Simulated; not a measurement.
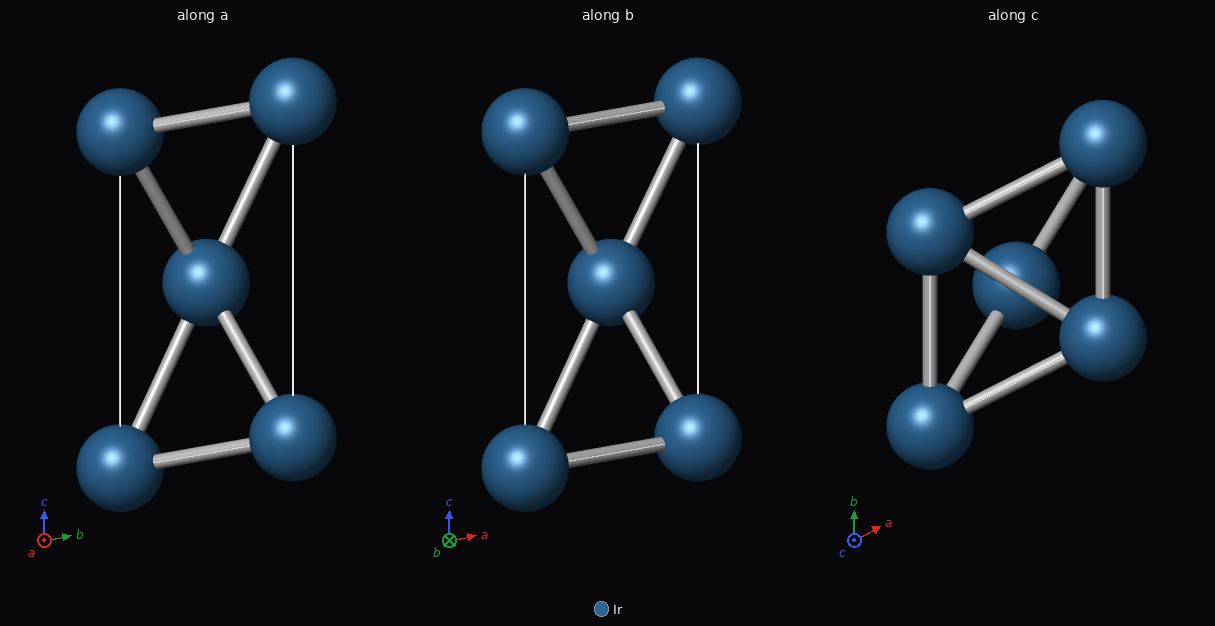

Ball-and-stick drawing of the structure, looking along the a axis, along the b axis and along the c axis. The frame is the unit cell; atoms at its boundary are shown with their periodic copies.

The composition is Ir.

Question: What is the topology of the bonding, in broad terms?

Answer: The bonds build a three-dimensional framework.

Question: Which higher symmetry does the arrangement come close to?

Answer: Strictly the space group is R-3m (No. 166, within 0.01 Å). It is a distorted form of a face-centred cubic structure, space group Fm-3m (No. 225) within 0.25 Å: face-centred cubic (Cu type).

It goes back to a structure as deposited in the Crystallography Open Database. The cell was then strained or its atoms displaced on purpose. A calculation with the program used it as input.

At this level of theory the run's own cell isn't at rest (stretched, at -8 GPa), so its distances can differ from those at equilibrium, the more so the softer the solid.

Cost: the LDA single point behind this (2 atoms in its input) needed 12 s on 2 threads of AMD EPYC 9R45 (Zen 5), with a peak memory of 1.6 GiB. Command: `dft run input.yaml --threads 2 --pin off --max-ram 5120MiB --backend cpu --events-out ev --progress --plain --runs-dir out`. The host was shared, and the program was a development build.
